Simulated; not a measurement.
## Run report: Mo, geometry relaxation

Mo (Im-3m, 1 atom in the cell), computed with DFT, PBEsol, plane waves, PAW, no spin polarisation.

The structure derives from an entry of the Crystallography Open Database. Some settings of this run were made unusual or wrong on purpose. Figures and captions count atoms from 1; the log counts them from 0 in places.

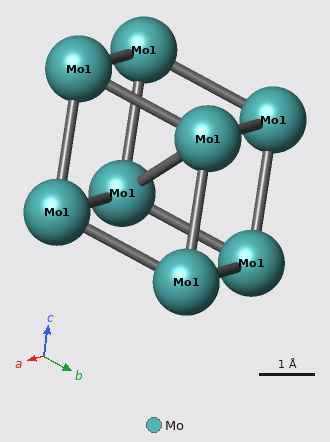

The structure as given in the input (ball-and-stick view of the cell of the calculation, seen slightly off an axis; atoms are numbered from 1 in the order of the input). An atom can appear more than once, as a periodic image.

## The input
```yaml
crystal:
  lattice:
    - [-1.571, 1.571, 1.571]
    - [1.571, -1.571, 1.571]
    - [1.571, 1.571, -1.571]
  atoms:
    - { symbol: Mo, position: [0.0, 0.0, 0.0] }
basis:
  ecutwfc: 420
kpoints:
  mp_grid: { grid: [18, 18, 18] }
hamiltonian:
  xc: pbesol
scf:
  occupations: { method: fixed }
  max_iter: 60
output:
  forces: true
  eigenvalues: true
  stress: true
relax:
  adjacent_minimum: "off"
  f_tol: 0.005
  max_steps: 80
  cell: { stress_tol: 0.05 }
```

Launched with:
```bash
dft run input.yaml --threads 2 --pin off --max-ram 5120MiB --backend cpu --events-out ev --progress --plain --runs-dir out
```

## What the program printed
```
The last accepted step is kept in [file] (removed where the run ends without a failure and the disk answers)
Engine: dft, x86_64-unknown-linux-gnu
Pseudopotentials: kind: paw
Pseudopotential: Mo, paw, valence charge 14, recommended cutoff 420 eV (normal), Mo.paw
Functional definition: PBEsol
  exchange = pbesol_x
  correlation = pbesol_c
Crystal: 1 atoms, lattice volume = 15.509 Å³
Basis set: ecut = 420 eV, 321 PW (Γ), exchange–correlation on 40×40×40 points (8 copies of the dense FFT grid, shifted against one another)
Bands: 11, of which v1, the nominal top of the filled ones, is band 7 counted from 1 (6 counted from 0)
Symmetry: 48 space group operations
Space group: Im-3m (ITA 229), of the structure as read, at distance tolerance 2.5e-5 Å
k-points: 195 of 5832
Non-local potential: Mo, projectors of the file, l = 0: 3, l = 1: 2, l = 2: 2, l = 3: 1
PAW form: soft (Blöchl's): semilocal exchange-correlation on the pseudo side does not see the compensation charge
PAW frozen core: Mo, regenerated for the run's functional, and the local potential with it (the file was generated under x = pbe(κ = 0.804, μ = 0.2195149727645171), c = pbe(β = 0.06672455060314922))
PAW one-centre angular grid: Mo, 590 points (default); XC on 64 Gauss nodes
Initial density: superposition of atomic densities (neutral atoms: chi_scale 0, normalization atom), corrected by the library's trained network
Initial wavefunctions: pseudopotential atomic-orbital guess
Functional: x = pbesol(κ = 0.804, μ = 0.12345679012345678), c = pbesol(β = 0.046)
SCF iter   1: F=—  HF=-4897.201534 eV  |F-HF|=—  |Δ(HF+E_count)|=         —  Δρ=1.00e-2  dr2=1.33e-2  ethr=1.77e-3  ⟨swp⟩=4.0  Hψ=11396  notcnv=0  defer=364
preconditioner: auto → none  [insulator: Δε(μ)=0.000 eV  Ē_g=10.969 eV  n_scr=0 (ndim 8)  ℏωp=23.1 eV  f_vac=0.000  ε∞_Penn≈5.4]
SCF iter   2: F=—  HF=-4897.196609 eV  |F-HF|=—  |Δ(HF+E_count)|=   4.93e-3  Δρ=3.67e-3  dr2=7.96e-4  ethr=9.51e-5  ⟨swp⟩=2.8  Hψ=4777  notcnv=0  defer=387
SCF iter   3: F=—  HF=-4897.196373 eV  |F-HF|=—  |Δ(HF+E_count)|=   2.36e-4  Δρ=1.26e-3  dr2=9.81e-5  ethr=5.69e-6  ⟨swp⟩=1.4  Hψ=2283  notcnv=0  defer=385
SCF iter   4: F=—  HF=-4897.196343 eV  |F-HF|=—  |Δ(HF+E_count)|=   3.02e-5  Δρ=5.37e-5  dr2=1.09e-7  ethr=7.01e-7  ⟨swp⟩=1.8  Hψ=3136  notcnv=0  defer=30
iter 5 did not close the SCF: its close was put off for the readings that it lacked (scf_convergence_deferred on its scf_iter line)
SCF iter   5: F=-4897.196343 eV  HF=-4897.196343 eV  |F-HF|=8.51e-10  |Δ(HF+E_count)|=   4.53e-8  Δρ=8.52e-6  dr2=3.84e-9  ethr=7.82e-10  ⟨swp⟩=2.5  Hψ=3275  notcnv=0  defer=30
SCF iter   6: F=-4897.196343 eV  HF=-4897.196343 eV  |F-HF|=2.09e-11  |Δ(HF+E_count)|=   5.78e-9  Δρ=9.96e-7  dr2=3.01e-11  ethr=2.74e-11  ⟨swp⟩=3.6  Hψ=9918  notcnv=0
SCF 1 converged in 6 iterations: F = -4897.196343 eV  dr2 = 3.01e-11
  greatest PAW one-centre occupation: 0.999 electrons in one spin orbital (limit 2), on the Mo atom at site 0 (counted from 0), in its partial waves of l = 0
relax step   1: F+E_penalty+E_count = -4897.19634277 eV  Δ(F+E_penalty+E_count) = +0.000e0 eV  max|allowed force component| = 0.000e0 eV/Å  Δτ_max = 0.0000 Å  P = +2.540 GPa  Ω = 15.509 Å³  (6 SCF iters, dr2 threshold 1.00e-7 eV, accepted)
Crystal: 1 atoms, lattice volume = 15.937 Å³
Initial density: handed on by an earlier stage of this run
Initial wavefunctions: those handed on with the density
iter 1 solved again at ethr=1.62e-6 eV; its pass at ethr=3.10e-3 eV (dr2=2.27e-4 eV) is discarded
SCF iter   1: F=—  HF=-4897.192827 eV  |F-HF|=—  |Δ(HF+E_count)|=         —  Δρ=1.87e-3  dr2=2.34e-4  ethr=1.62e-6  ⟨swp⟩=1.8  Hψ=13920  notcnv=0  defer=339
preconditioner: auto → none  [insulator: Δε(μ)=0.000 eV  Ē_g=10.686 eV  n_scr=0 (ndim 8)  ℏωp=22.8 eV  f_vac=0.000  ε∞_Penn≈5.5]
SCF iter   2: F=—  HF=-4897.192855 eV  |F-HF|=—  |Δ(HF+E_count)|=   2.78e-5  Δρ=9.12e-4  dr2=4.65e-5  ethr=1.62e-6  ⟨swp⟩=1.0  Hψ=2145  notcnv=0  defer=228
SCF iter   3: F=—  HF=-4897.192872 eV  |F-HF|=—  |Δ(HF+E_count)|=   1.71e-5  Δρ=1.25e-4  dr2=2.24e-6  ethr=3.32e-7  ⟨swp⟩=2.0  Hψ=2742  notcnv=0  defer=5
SCF iter   4: F=-4897.192872 eV  HF=-4897.192872 eV  |F-HF|=1.29e-8  |Δ(HF+E_count)|=   6.71e-7  Δρ=2.72e-5  dr2=2.49e-8  ethr=7.14e-10  ⟨swp⟩=5.0  Hψ=12201  notcnv=0
SCF 2 converged in 4 iterations: F = -4897.192872 eV  dr2 = 2.49e-8
relax step   2: F+E_penalty+E_count = -4897.19287177 eV  Δ(F+E_penalty+E_count) = +3.471e-3 eV  max|allowed force component| = 0.000e0 eV/Å  Δτ_max = 0.0000 Å  P = -4.902 GPa  Ω = 15.937 Å³  energy of the carried Pulay correction = -7.664e-5 eV  (4 SCF iters, dr2 threshold 1.00e-7 eV, rejected (line search))
Crystal: 1 atoms, lattice volume = 15.653 Å³
iter 1 solved again at ethr=8.48e-7 eV; its pass at ethr=3.10e-3 eV (dr2=1.19e-4 eV) is discarded
SCF iter   1: F=—  HF=-4897.197396 eV  |F-HF|=—  |Δ(HF+E_count)|=         —  Δρ=1.22e-3  dr2=1.01e-4  ethr=8.48e-7  ⟨swp⟩=2.1  Hψ=13839  notcnv=0  defer=363
preconditioner: auto → none  [insulator: Δε(μ)=0.000 eV  Ē_g=10.861 eV  n_scr=0 (ndim 8)  ℏωp=23.0 eV  f_vac=0.000  ε∞_Penn≈5.5]
SCF iter   2: F=—  HF=-4897.197405 eV  |F-HF|=—  |Δ(HF+E_count)|=   9.30e-6  Δρ=6.09e-4  dr2=2.00e-5  ethr=7.19e-7  ⟨swp⟩=1.0  Hψ=2145  notcnv=0  defer=19
SCF iter   3: F=—  HF=-4897.197411 eV  |F-HF|=—  |Δ(HF+E_count)|=   6.20e-6  Δρ=1.17e-4  dr2=2.13e-6  ethr=1.43e-7  ⟨swp⟩=2.0  Hψ=3516  notcnv=0  defer=1
SCF iter   4: F=—  HF=-4897.197409 eV  |F-HF|=—  |Δ(HF+E_count)|=   2.08e-6  Δρ=2.12e-5  dr2=2.63e-8  ethr=1.52e-8  ⟨swp⟩=2.9  Hψ=3456  notcnv=0
SCF iter   5: F=—  HF=-4897.197410 eV  |F-HF|=—  |Δ(HF+E_count)|=   8.02e-7  Δρ=6.70e-6  dr2=6.58e-9  ethr=1.88e-10  ⟨swp⟩=2.0  Hψ=3511  notcnv=0
SCF iter   6: F=—  HF=-4897.197410 eV  |F-HF|=—  |Δ(HF+E_count)|=   6.44e-9  Δρ=1.44e-6  dr2=3.04e-10  ethr=4.70e-11  ⟨swp⟩=3.0  Hψ=3569  notcnv=0
SCF iter   7: F=-4897.197410 eV  HF=-4897.197410 eV  |F-HF|=2.73e-12  |Δ(HF+E_count)|=  1.33e-10  Δρ=1.31e-7  dr2=2.55e-12  ethr=1.00e-12  ⟨swp⟩=4.0  Hψ=9744  notcnv=0
SCF 3 converged in 7 iterations: F = -4897.197410 eV  dr2 = 2.55e-12
relax step   3: F+E_penalty+E_count = -4897.19741019 eV  Δ(F+E_penalty+E_count) = -1.067e-3 eV  max|allowed force component| = 0.000e0 eV/Å  Δτ_max = 0.0000 Å  P = -0.075 GPa  Ω = 15.653 Å³  energy of the carried Pulay correction = -2.592e-5 eV  (7 SCF iters, accepted)
Crystal: 1 atoms, lattice volume = 15.648 Å³
iter 1 solved again at ethr=1.90e-10 eV; its pass at ethr=3.10e-3 eV (dr2=2.66e-8 eV) is discarded
SCF iter   1: F=—  HF=-4897.197412 eV  |F-HF|=—  |Δ(HF+E_count)|=         —  Δρ=1.87e-5  dr2=2.24e-8  ethr=1.90e-10  ⟨swp⟩=2.1  Hψ=13431  notcnv=0
preconditioner: auto → none  [insulator: Δε(μ)=0.000 eV  Ē_g=10.865 eV  n_scr=0 (ndim 8)  ℏωp=23.0 eV  f_vac=0.000  ε∞_Penn≈5.5]
SCF iter   2: F=-4897.197412 eV  HF=-4897.197412 eV  |F-HF|=1.44e-9  |Δ(HF+E_count)|=   1.17e-7  Δρ=9.27e-6  dr2=4.66e-9  ethr=1.01e-10  ⟨swp⟩=3.7  Hψ=9560  notcnv=0
SCF 4 converged in 2 iterations: F = -4897.197412 eV  dr2 = 4.66e-9
relax step   4: F+E_penalty+E_count = -4897.19741196 eV  Δ(F+E_penalty+E_count) = -1.774e-6 eV  max|allowed force component| = 0.000e0 eV/Å  Δτ_max = 0.0000 Å  P = +0.001 GPa  Ω = 15.648 Å³  energy of the carried Pulay correction = -2.515e-5 eV  (2 SCF iters, dr2 threshold 1.42e-8 eV, accepted)
Initial wavefunctions: pseudopotential atomic-orbital guess (no wavefunctions were taken with the density)
iter 1 solved again at ethr=2.13e-8 eV; its pass at ethr=3.10e-3 eV (dr2=2.98e-6 eV) is discarded
SCF iter   1: F=—  HF=-4897.197436 eV  |F-HF|=—  |Δ(HF+E_count)|=         —  Δρ=1.98e-5  dr2=9.27e-9  ethr=2.13e-8  ⟨swp⟩=3.2  Hψ=17395  notcnv=0  defer=380
SCF iter   2: F=—  HF=-4897.197437 eV  |F-HF|=—  |Δ(HF+E_count)|=   7.84e-7  Δρ=9.79e-6  dr2=2.25e-9  ethr=6.62e-11  ⟨swp⟩=1.9  Hψ=2893  notcnv=0  defer=222
SCF iter   3: F=—  HF=-4897.197437 eV  |F-HF|=—  |Δ(HF+E_count)|=   1.80e-9  Δρ=6.35e-7  dr2=5.95e-11  ethr=1.61e-11  ⟨swp⟩=1.0  Hψ=2154  notcnv=0  defer=222
SCF iter   4: F=-4897.197437 eV  HF=-4897.197437 eV  |F-HF|=1.82e-12  |Δ(HF+E_count)|=  2.27e-11  Δρ=8.81e-8  dr2=5.02e-13  ethr=1.00e-12  ⟨swp⟩=7.4  Hψ=11115  notcnv=0
WARN: a fill by count may have filled part of one level: at k-index 0 the highest filled band, 19.539235 eV, and the lowest empty band, 19.539235 eV, stand 0.000e0 eV apart, within the solve's uncertainty, 3.162e-6 eV. If they are one level, whatever splits it, however little, can move the result. A smearing (`scf.occupations.method` with a `width`) well over the split that the run's distortions make, where the deck can take one, can fill the level evenly. On an open shell (a free atom, a radical) an even fill, a smearing's or one that the run's symmetry operations hold, can lie tenths of an eV above a state that splits the level, and an energy difference taken against it is then off by as much. To look for that state on an open shell, re-run with `crystal.symmetry.detect: false`, without `crystal.symmetry.time_reversal: true` (on a non-collinear deck from a starting moment too), where the deck allows it, and compare the energies; that run can end on one of several states, or fail to converge. If the gap is true, a tighter SCF threshold (`scf.convergence.dr2_threshold`, or `saddle.dr2_threshold`, `phonons.dr2_threshold` by `fd` or `hamiltonian.hubbard.lr.dr2_threshold` where that key governs the SCF) lowers that uncertainty; where it stays it is the eigensolver's: a larger `scf.n_extra_bands` or, on support functions, `scf.eigensolver.kind: davidson` lowers it. See `scf.occupations.method`, Limitations, in the input reference
SCF 5 converged in 4 iterations: F = -4897.197437 eV  dr2 = 5.02e-13
relax step   5: F+E_penalty+E_count = -4897.19743658 eV  Δ(F+E_penalty+E_count) = -2.462e-5 eV  max|allowed force component| = 0.000e0 eV/Å  Δτ_max = 0.0000 Å  P = +0.000 GPa  Ω = 15.648 Å³  stress off target by 4.03e-5 GPa  SCF on the basis re-selected at this cell (its energy is not comparable with the rows above)  (4 SCF iters)
```

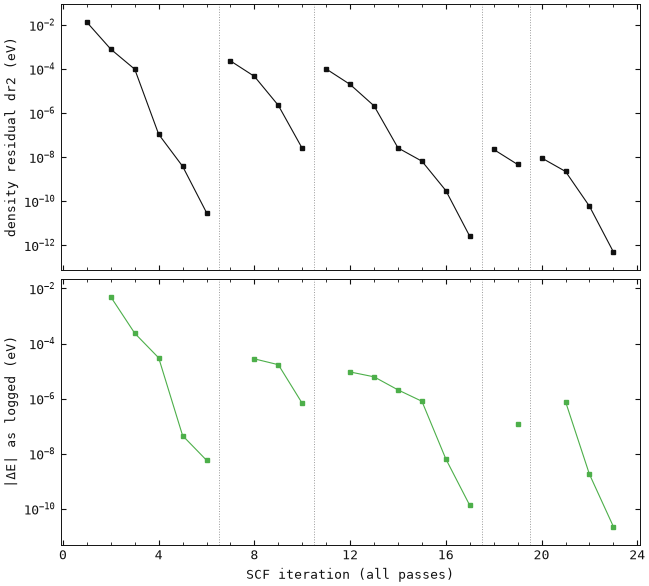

Convergence of the self-consistent field: density residual dr2 and size of the energy change against the SCF iteration. The dotted lines part the SCF passes of the relaxation: geometry steps, rejected trials and re-solves on a re-selected basis. The 5 passes take 2 to 7 iterations each, 23 in all.

```
basis re-selected at this cell: Δ(F+E_penalty+E_count) = -2.462e-5 eV, ΔP = -0.001 GPa vs the last step (what re-selecting the basis moved, of the pressure what is left beyond the Pulay correction that the steps carried, after the strain that the cell walked since its last selection, with what the two solves' SCF thresholds leave and, on support functions, any second-order correction that the steps lacked; it is no measure of the basis error at this ecutwfc). This SCF's stress stands 4.03e-5 GPa from its target on what of the cell is left free (relax.cell.stress_tol is 5.00e-2 GPa) and its largest allowed force component is 0.00e0 eV/Å (relax.f_tol is 5.00e-3 eV/Å): within both
SCF converged after 4 iterations
Free energy (F): -4897.197437 eV
Harris-Foulkes:  -4897.197437 eV  (|F-HF|=1.82e-12)
Internal energy: -4897.197437 eV  (E = F + TS)
E sigma→0 (E₀):  -4897.197437 eV
Fermi energy:    24.888861 eV
--- Per-component energies (eV) ---
  E_band       = -57.055529
  E_kinetic    = 440.615811
  E_local      = -784.542079  (includes V_loc(G=0)·N_el)
  E_nonlocal   = 144.164370
  E_hartree    = 258.022717
  E_xc         = -182.375245
  E_vxc        = -228.425602  (∫ρ·V_xc dr)
  E_paw        = -3143.662999  (= ΣΔE_a)
  E_vpaw       = -144.913486  (= ΣTr[D̂ρ^β])
  E_aug_tail   = 0.000037  (compensation charges beyond the density's cutoff)
  E_ewald      = -1629.629348
  E_core_change = 0.209299  (= ΣΔE_core)
  E_smearing   = -0.000000  (= −TS)
  E_closure    = 0.000000  (closes the sum)
  Σ components = -4897.197437   (vs F -4897.197437, Δ=0.00e0)
--- Forces (eV/Å), atoms counted from 1 ---
  atom   1  Mo    -0.00000000    -0.00000000    -0.00000000
  max |Σ_I F_I| component: 2.36e-32 eV/Å
--- Stress (GPa, compression-positive) ---
        0.000040      -0.000000      -0.000000
       -0.000000       0.000040      -0.000000
       -0.000000       0.000000       0.000040
  P = ⅓ Tr σ = 0.0000 GPa (0.000 kbar)
--- Band table (eV; the first three rows and the last of 195) ---
  k-point 0: bands = ["-40.3217", "-13.6003", "-13.6003", "-13.6003", "13.6746", "19.5392", "19.5392", "19.5392", "22.5489", "22.5489", "35.6104"]
  k-point 1: bands = ["-40.3139", "-13.6456", "-13.6142", "-13.6006", "13.8116", "19.4620", "19.5273", "19.6677", "22.4337", "22.5509", "35.7129"]
  k-point 2: bands = ["-40.2914", "-13.7748", "-13.6543", "-13.6016", "14.2028", "19.2474", "19.4740", "20.0478", "22.1799", "22.5622", "35.9589"]
  k-point 194: bands = ["-39.8716", "-14.5655", "-14.5655", "-14.5655", "15.4735", "15.4735", "24.8889", "24.8889", "24.8889", "29.9337", "29.9337"]
--- Relaxed structure (4 steps of the walk, 3 accepted, 1 SCFs on fresh bases) ---
  F+E_penalty+E_count = -4897.19743658 eV   max|allowed force component| = 0.000e0 eV/Å   (the final SCF, on the basis selected at the relaxed cell)
  cell:  # Å, volume = 15.6483 Å³
    - [-1.5756833947929774, 1.5756833947929774, 1.5756833947929774]
    - [1.5756833947929774, -1.5756833947929774, 1.5756833947929774]
    - [1.5756833947929774, 1.5756833947929774, -1.5756833947929774]
  atoms:
    - { symbol: Mo, position: [0.0, 0.0, 0.0] }
```

## Trajectory as extended XYZ (Å, eV, eV/Å), 5 frames, from step=1 to step=5
```
1
Lattice="-1.5710 1.5710 1.5710 1.5710 -1.5710 1.5710 1.5710 1.5710 -1.5710" Properties=species:S:1:pos:R:3:forces:R:3 step=1 energy=-4897.19634 pressure_GPa=2.54
Mo    0.0000    0.0000    0.0000    0.0000   0.0000   0.0000
1
Lattice="-1.5853 1.5853 1.5853 1.5853 -1.5853 1.5853 1.5853 1.5853 -1.5853" Properties=species:S:1:pos:R:3:forces:R:3 step=2 energy=-4897.19287 pressure_GPa=-4.90 accepted=F
Mo    0.0000    0.0000    0.0000    0.0000   0.0000   0.0000
1
Lattice="-1.5758 1.5758 1.5758 1.5758 -1.5758 1.5758 1.5758 1.5758 -1.5758" Properties=species:S:1:pos:R:3:forces:R:3 step=3 energy=-4897.19741 pressure_GPa=-0.08
Mo    0.0000    0.0000    0.0000    0.0000   0.0000   0.0000
1
Lattice="-1.5757 1.5757 1.5757 1.5757 -1.5757 1.5757 1.5757 1.5757 -1.5757" Properties=species:S:1:pos:R:3:forces:R:3 step=4 energy=-4897.19741 pressure_GPa=0.00
Mo    0.0000    0.0000    0.0000    0.0000   0.0000   0.0000
1
Lattice="-1.5757 1.5757 1.5757 1.5757 -1.5757 1.5757 1.5757 1.5757 -1.5757" Properties=species:S:1:pos:R:3:forces:R:3 step=5 energy=-4897.19744 pressure_GPa=0.00
Mo    0.0000    0.0000    0.0000    0.0000   0.0000   0.0000
```

## Outcome

| quantity | value |
| --- | --- |
| outcome | converged |
| space group (tolerance 0.01 Å) | Im-3m (229) |
| electrons treated | 14 |
| free energy | −4897.1974 eV |
| Fermi energy | 24.889 eV |
| gap on the k-point mesh | none (metallic) |
| pressure | 0.00 GPa |
| final volume | 15.65 Å³ |
| largest force (length of the vector) at the end | under 0.001 eV/Å |
| final cell | a = 2.729 Å, b = 2.729 Å, c = 2.729 Å, α = 109.47°, β = 109.47°, γ = 109.47° |
| hardware | 2 threads of AMD EPYC (Zen 5), 32 GiB of memory available, shared host |
| wall time | 2.2 s (CPU time 4.1 s) |
| peak memory | 0.37 GiB |

## What went wrong

This input holds a deliberate fault: fixed occupations whatever the gap (`scf.occupations`). Fixed occupations are valid only where a gap stays open. The program still converged; that alone doesn't make its numbers results for the intended system. Notes on the run: filled and empty bands overlap.
